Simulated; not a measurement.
# Run report: IrO$_{2}$, single-point calculation (part 3 of 3)

IrO$_{2}$ (P4₂/mnm, 6 atoms in the cell); DFT PBEsol+U, non-collinear, scalar-relativistic, plane waves, PAW, Ueff = 6 eV on Ir atom 1 d; Ueff = 6 eV on Ir atom 2 d; cutoff 420 eV, 4×4×6 k-mesh, Gaussian smearing of 0.05 eV, non-collinear spins. The structure derives from an entry of the Crystallography Open Database. It belongs to a series of runs on one base structure; here: canted directions held.

Geometry of the input (Å; fractional positions):
```
4.4990  0.0000  0.0000
0.0000  4.4990  0.0000
0.0000  0.0000  3.1460
Ir 0.0000  0.0000  0.0000
Ir 0.5000  0.5000  0.5000
O  0.3110  0.3110  0.0000
O  0.1890  0.8110  0.5000
O  0.6890  0.6890  0.0000
O  0.8110  0.1890  0.5000
```

## Output, continued
```
SCF iter  39: F=-25827.610864 eV  HF=-25827.610864 eV  |F-HF|=3.42e-8  |Δ(HF+E_count)|=   1.43e-6  Δρ=1.09e-5  dr2=1.96e-8  dr2_m=3.47e-8  ethr=3.61e-11  |M|=6.69e-1 ∫|m|=8.87e-1 μB  |m|>n=0.0e0 m-floor=0.0e0 τ_xc=2.5e-3 mc-row=0.0e0  β_m=0.99  ⟨swp⟩=5.5  Hψ=21172  notcnv=0
iter 40 did not close the SCF: its close was put off for a magnetic moment that had not settled (scf_convergence_deferred on its scf_iter line)
SCF iter  40: F=-25827.610859 eV  HF=-25827.610859 eV  |F-HF|=2.14e-9  |Δ(HF+E_count)|=   5.02e-6  Δρ=3.96e-6  dr2=3.33e-9  dr2_m=4.49e-9  ethr=3.38e-11  |M|=6.70e-1 ∫|m|=8.89e-1 μB  |m|>n=0.0e0 m-floor=0.0e0 τ_xc=2.5e-3 mc-row=0.0e0  β_m=0.99  ⟨swp⟩=6.0  Hψ=23852  notcnv=0
SCF iter  41: F=-25827.610859 eV  HF=-25827.610859 eV  |F-HF|=1.53e-10  |Δ(HF+E_count)|=   2.59e-7  Δρ=7.97e-7  dr2=1.14e-10  dr2_m=1.84e-10  ethr=5.74e-12  |M|=6.70e-1 ∫|m|=8.89e-1 μB  |m|>n=0.0e0 m-floor=0.0e0 τ_xc=2.5e-3 mc-row=0.0e0  ⟨swp⟩=5.2  Hψ=20572  notcnv=0
WARN: hamiltonian.hubbard: on 2 of 2 specified blocks the occupation matrix of this SCF's result fails the test of the specified filling. At site 0 (sites count from 0 in the list of atoms of the cell that this SCF solves) the least filled combination of the orbitals specified full has occupation 0.394, and the fullest combination of the orbitals specified empty has occupation 0.981; the filling counts as kept where the first is at least 0.75 and exceeds the second by more than 0.25. The same holds at site 1. The state of this SCF's result may not hold the specified filling, though these bounds can also misjudge a state that does. This warning does not say which state is lower in energy, or whether the specified filling is a self-consistent state at all; see hamiltonian.hubbard.sites[].starting_ns, Limitations, and scf.initial_density.shell_occupations in the input reference
SCF 1 converged in 41 iterations: F = -25827.610859 eV  dr2 = 1.14e-10
  greatest PAW one-centre occupation: 1.000 electrons in one spin orbital (limit 2), on the Ir atom at site 1 (counted from 0), in its partial waves of l = 0
```

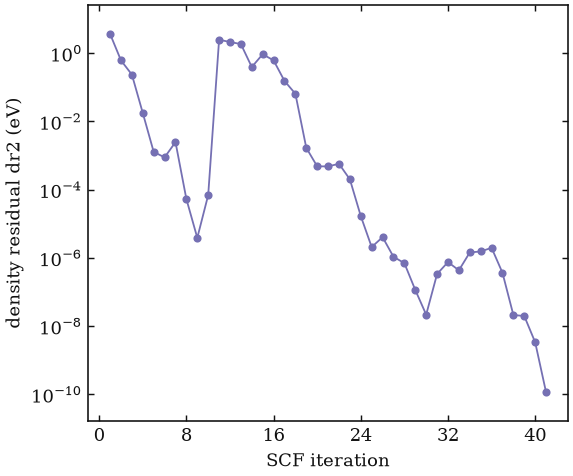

**Figure 1.** Convergence of the self-consistent field: density residual dr2 against the SCF iteration. The residual falls unevenly and jumps up by a factor of two or more 7 times on the way down.

```
SCF converged after 41 iterations
Stability not checked: this state was not tested for a lower state beside it, because a magnetisation constraint still acts at the end of the SCF (magnetization_constraint; see scf.lower_state_search)
Magnetization: |M| = 0.6702 μB,  M = (+0.4739, +0.0000, +0.4739) μB
Absolute magnetization: 0.8902 μB (∫|m|, with the PAW one-centre terms)
  site 0: m = (+0.0006, +0.0000, +0.1577) μB, |m| = 0.1577 μB  (R = 0.82 Å)
  site 1: m = (+0.1577, +0.0000, +0.0006) μB, |m| = 0.1577 μB  (R = 0.82 Å)
  site 2: m = (+0.0351, +0.0000, +0.0809) μB, |m| = 0.0882 μB  (R = 0.82 Å)
  site 3: m = (+0.0809, +0.0000, +0.0351) μB, |m| = 0.0882 μB  (R = 0.82 Å)
  site 4: m = (+0.0351, +0.0000, +0.0809) μB, |m| = 0.0882 μB  (R = 0.82 Å)
  site 5: m = (+0.0809, +0.0000, +0.0351) μB, |m| = 0.0882 μB  (R = 0.82 Å)
--- Magnetisation constraints (ε_frz = 1.0e-4 eV) ---
  site  kind           target                            achieved (μB)             |Δ|max (μB)  g (eV/μB)                    λ_eff  esc  ok   flags
  0     per_site_axis  ê (+0.000, +0.000, +1.000) ≥0.00  (+0.001, +0.000, +0.158)  5.51e-4      (+2.7e-2, +1.4e-10, +0.0e0)  1.000  0    yes
  1     per_site_axis  ê (+1.000, +0.000, +0.000) ≥0.00  (+0.158, +0.000, +0.001)  5.54e-4      (+0.0e0, +2.2e-10, +2.7e-2)  1.000  0    yes
Free energy (F): -25827.610859 eV
Harris-Foulkes:  -25827.610859 eV  (|F-HF|=1.53e-10)
Internal energy: -25827.608577 eV  (E = F + TS)
E sigma→0 (E₀):  -25827.609718 eV
Entropy (-TS):   -0.002281 eV (-0.380 meV/atom)
Fermi energy:    13.511615 eV
--- Per-component energies (eV) ---
  E_band       = -482.629296
  E_kinetic    = 1941.031041
  E_local      = -4461.872276  (includes V_loc(G=0)·N_el)
  E_nonlocal   = 347.450528
  E_hartree    = 1646.671171
  E_xc         = -818.422479
  E_vxc        = -965.568267  (∫ρ·V_xc dr)
  E_hubbard    = 8.266417  (on-site DFT+U / exact-exchange correction)
  E_vhub       = -26.150386  (the Hubbard potential's part of the band-sum identity)
  E_paw        = -18786.618022  (= ΣΔE_a)
  E_vpaw       = -610.872209  (= ΣTr[D̂ρ^β])
  E_aug_tail   = 0.010047  (compensation charges beyond the density's cutoff)
  E_constr_dc  = 0.000030  (∫m·b dr)
  E_ewald      = -5704.796725
  E_core_change = 0.671721  (= ΣΔE_core)
  E_smearing   = -0.002281  (= −TS)
  E_closure    = 0.000000  (closes the sum)
  E_penalty    = 0.000029  (constraint; not in F)
  Σ components = -25827.610859   (vs F -25827.610859, Δ=0.00e0)
--- Hubbard shell moments (per corrected site; Tr N, ν in electrons; μ in μ_B) ---
  shell 0: Tr N=7.1139  μ_S=(-0.0057, +0.0000, +0.2082)  μ_L=(-0.0000, -0.0000, -0.0000)  μ=(-0.0057, +0.0000, +0.2082)  ν=0.0301 along (-0.168, +0.000, +0.986)
  shell 1: Tr N=7.1139  μ_S=(+0.2082, +0.0000, -0.0057)  μ_L=(-0.0000, +0.0000, +0.0000)  μ=(+0.2082, +0.0000, -0.0057)  ν=0.0301 along (+0.986, +0.000, -0.168)
--- Specified on-site occupations, and those of the state reported ---
  electrons in the specified blocks: 9.9000 specified, 14.2277 found
  site 1 (l=d): largest change of an orbital's occupation 0.9614; electrons 4.9500 specified, 7.1139 found; spectral distance 1.0561
  site 0 (l=d): largest change of an orbital's occupation 0.9614; electrons 4.9500 specified, 7.1139 found; spectral distance 1.0561
--- Forces (eV/Å), atoms counted from 1 ---
  atom   1  Ir     0.00000000     0.00000000     0.00000000
  atom   2  Ir     0.00000000     0.00000000     0.00000000
  atom   3  O     -0.59025403    -0.59025403    -0.00000004
  atom   4  O      0.59025809    -0.59025809    -0.00000000
  atom   5  O      0.59025403     0.59025403     0.00000004
  atom   6  O     -0.59025809     0.59025809     0.00000000
  max |Σ_I F_I| component: 1.11e-16 eV/Å
--- Stress (GPa, compression-positive) ---
        0.314576      -0.000062       0.000000
       -0.000062       0.314576       0.000000
        0.000000       0.000000       5.386898
  P = ⅓ Tr σ = 2.0053 GPa (20.053 kbar)
--- Band table (eV; the first three rows and the last of 52) ---
  k-point 0: bands = ["-78.8205", "-78.8199", "-78.6915", "-78.6909", "-35.8024", "-35.8024", "-35.6750", "-35.6691", "-35.6226", "-35.6226", "-35.6041", "-35.5982", "-35.5796", "-35.5795", "-35.3981", "-35.3981", "-6.9236", "-6.8050", "-5.6011", "-5.4758", "-4.5052", "-4.5052", "-4.3531", "-4.3531", "3.6861", "3.7269", "4.5148", "4.5645", "5.1780", "5.7061", "6.3395", "6.3395", "6.4291", "6.4291", "9.2042", "9.2709", "9.3660", "9.3660", "9.5176", "9.5176", "9.7540", "9.7790", "9.8064", "9.8064", "9.8130", "10.0782", "10.0782", "10.4795", "10.5466", "10.5943", "10.7379", "10.8127", "11.3508", "11.3508", "11.5411", "11.5411", "11.9064", "12.2102", "14.5218", "15.0852", "15.6271", "15.6797", "18.4985", "18.5808", "19.1161", "19.1161", "19.2161", "19.2161", "20.3447", "20.4096"]
  k-point 1: bands = ["-78.8196", "-78.8191", "-78.6905", "-78.6900", "-35.8001", "-35.8001", "-35.7055", "-35.7003", "-35.6351", "-35.6299", "-35.6174", "-35.6174", "-35.5784", "-35.5784", "-35.3940", "-35.3940", "-6.6392", "-6.5183", "-5.4478", "-5.3202", "-4.6387", "-4.6387", "-4.4899", "-4.4899", "4.1556", "4.1972", "4.9018", "4.9519", "5.4668", "5.9970", "6.3045", "6.3045", "6.4269", "6.4269", "8.0541", "8.1142", "8.7341", "8.7827", "8.9542", "8.9542", "9.1811", "9.1811", "9.6742", "9.8956", "9.8956", "10.0064", "10.0064", "10.5056", "10.8696", "10.9371", "11.0439", "11.1029", "11.6730", "11.9730", "12.1368", "12.1368", "12.3898", "12.3898", "14.2220", "14.7811", "16.1367", "16.1898", "18.4240", "18.4240", "18.5262", "18.5262", "19.0416", "19.1227", "20.0864", "20.1436"]
  k-point 2: bands = ["-78.8181", "-78.8178", "-78.6890", "-78.6887", "-35.7955", "-35.7955", "-35.7649", "-35.7617", "-35.6957", "-35.6925", "-35.6063", "-35.6063", "-35.5767", "-35.5767", "-35.3857", "-35.3857", "-5.9642", "-5.8377", "-5.2140", "-5.0823", "-4.8948", "-4.8948", "-4.7517", "-4.7517", "5.3848", "5.4290", "5.8097", "5.8592", "6.0951", "6.0951", "6.2899", "6.2981", "6.2981", "6.7713", "6.8197", "6.8259", "7.3836", "7.4396", "8.7424", "8.7424", "8.8648", "8.8648", "8.9746", "9.6425", "10.1168", "10.1168", "10.2307", "10.2308", "10.5697", "10.6258", "10.7205", "10.7669", "11.7065", "12.1194", "13.1612", "13.1612", "13.4474", "13.4474", "13.4730", "14.0031", "16.9719", "17.0245", "17.5862", "17.5862", "17.6975", "17.6975", "18.1830", "18.2381", "21.6862", "21.7535"]
  k-point 51: bands = ["-78.8173", "-78.8173", "-78.6882", "-78.6882", "-35.7935", "-35.7935", "-35.7927", "-35.7927", "-35.7241", "-35.7241", "-35.6005", "-35.6005", "-35.5771", "-35.5771", "-35.3821", "-35.3821", "-5.2222", "-5.2221", "-5.1211", "-5.1211", "-5.0779", "-5.0779", "-4.9815", "-4.9815", "5.2942", "5.2942", "5.5150", "5.5150", "6.0240", "6.0240", "6.0858", "6.0858", "6.9569", "6.9569", "7.0162", "7.0162", "8.4051", "8.4051", "8.8536", "8.8536", "8.9179", "8.9179", "9.5355", "9.5355", "10.0680", "10.0680", "10.1646", "10.1646", "10.8123", "10.8123", "10.9419", "10.9419", "11.9901", "11.9901", "12.6241", "12.6241", "12.7429", "12.7429", "13.0332", "13.0332", "17.2754", "17.2754", "17.3908", "17.3908", "17.8817", "17.8817", "17.9923", "17.9923", "23.4268", "23.4268"]
Occupation matrices written to [file]
--- Löwdin populations: 6 sites ---
  site symbol       q [e]
     0     Ir     15.6318
     1     Ir     15.6318
     2      O      6.6252
     3      O      6.6252
     4      O      6.6252
     5      O      6.6252
  spilling = 0.004062 (of n_electrons = 58.000000)
--- Occupation matrices: 2 shells (run DFT+U table (all-electron-ortho-atomic); ε = 9.04e-4) ---
  Ir0 d_5D: site group D2h (mmm)
  Ir0 d_5D spinor Tr n = 7.1139  λ = 0.388 0.397 0.410 0.417 0.743 0.908 0.939 0.949 0.981 0.982  [xz 0.50 B3g(1.00) | xz 0.50 B3g(1.00) | xy 0.64 Ag(1.00) | xy 0.64 Ag(1.00) | x2-y2 1.00 B1g(1.00) | xz 0.50 B2g(1.00) | x2-y2 1.00 B1g(1.00) | xz 0.50 B2g(1.00) | 2× z2 0.64 Ag(1.00)]
  specified occupation → Ir0 d_5D spinor: matrix, ‖Δ‖_F = 1.7894, Tr Δ = -2.1639, displaced = 2.2833, d_λ = 1.0561; orbital distance = 2.0035
  Ir1 d_5D: site group D2h (mmm)
  Ir1 d_5D spinor Tr n = 7.1139  λ = 0.388 0.397 0.410 0.417 0.743 0.908 0.939 0.949 0.981 0.982  [xz 0.50 B3g(1.00) | xz 0.50 B3g(1.00) | xy 0.64 Ag(1.00) | xy 0.64 Ag(1.00) | x2-y2 1.00 B1g(1.00) | xz 0.50 B2g(1.00) | x2-y2 1.00 B1g(1.00) | xz 0.50 B2g(1.00) | 2× z2 0.64 Ag(1.00)]
  specified occupation → Ir1 d_5D spinor: matrix, ‖Δ‖_F = 1.7894, Tr Δ = -2.1639, displaced = 2.2833, d_λ = 1.0561; orbital distance = 2.0035
  Tr n, λ and their labels are of the run-group-symmetrised matrices; stabiliser: 32 of 32 elements of G0×{1,Θ} up to a turn of all spins (closed), max defect 1.8e-6 at τ = 1.9e-4
```

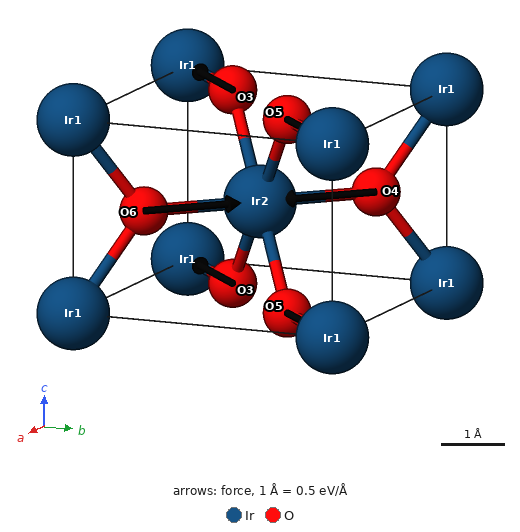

**Figure 2.** Forces on the atoms as black arrows (ball-and-stick view of the cell of the calculation, seen slightly off an axis; atoms are numbered from 1 in the order of the input). The largest act on all 4 O atoms (0.83 eV/Å). The geometry is not a stationary point of this energy.

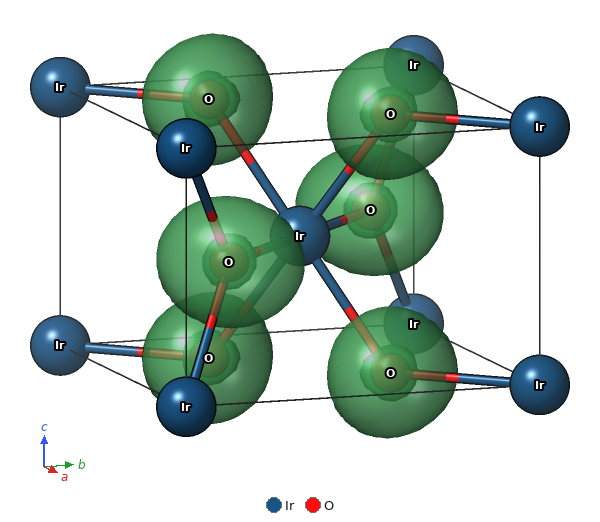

**Figure 3.** Isosurface of the electron localisation function at 0.65 (green), seen slightly off an axis. Only the valence region is drawn (cores and ρ < 0.01 e/Å³ removed). Sticks mark near contacts. The outline is the calculation cell. Values along some short contacts: Ir–O (1.98 Å): the ELF is about 0.15 at the midpoint; a polar contact without a shared pair, in a metal. In a PAW calculation such maps are meaningful between the atoms, not at the nuclei.

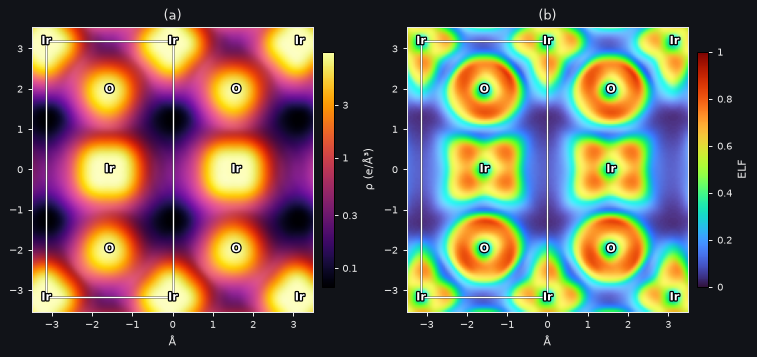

**Figure 4.** (a) valence charge density (pseudo); (b) electron localisation function on the (110) plane of the calculation cell. The section cuts through Ir and O sites. Ir–O (1.98 Å): ρ at the midpoint is about 0.9 e/Å³; the ELF is about 0.15 at the midpoint; a polar contact without a shared pair, in a metal. Away from the nuclei the density in this plane falls to 0.07 e/Å³ at its lowest. The strong features right at Ir lie inside the PAW spheres (semicore, d or f shells) and say nothing about bonding.

## Results in brief

```json
{"quantity": "outcome", "value": "converged"}
{"quantity": "space group (tolerance 0.01 Å)", "value": "P4₂/mnm (136)"}
{"quantity": "electrons treated", "value": "58"}
{"quantity": "free energy", "value": "−25827.6109 eV"}
{"quantity": "Fermi energy", "value": "13.512 eV"}
{"quantity": "gap on the k-point mesh", "value": "none (metallic)"}
{"quantity": "net moment of the cell", "value": "0.67 μB"}
{"quantity": "integrated absolute moment", "value": "0.89 μB"}
{"quantity": "pressure", "value": "2.01 GPa"}
{"quantity": "largest force (length of the vector)", "value": "0.835 eV/Å"}
{"quantity": "hardware", "value": "4 threads of Arm Neoverse V2, 24 GiB of memory available, shared host"}
{"quantity": "wall time", "value": "1.9 min (CPU time 7.4 min)"}
{"quantity": "peak memory", "value": "0.77 GiB"}
```

Notes on the run: the typed occupations were not kept; the SCF threshold is looser than advised for the printed stress.
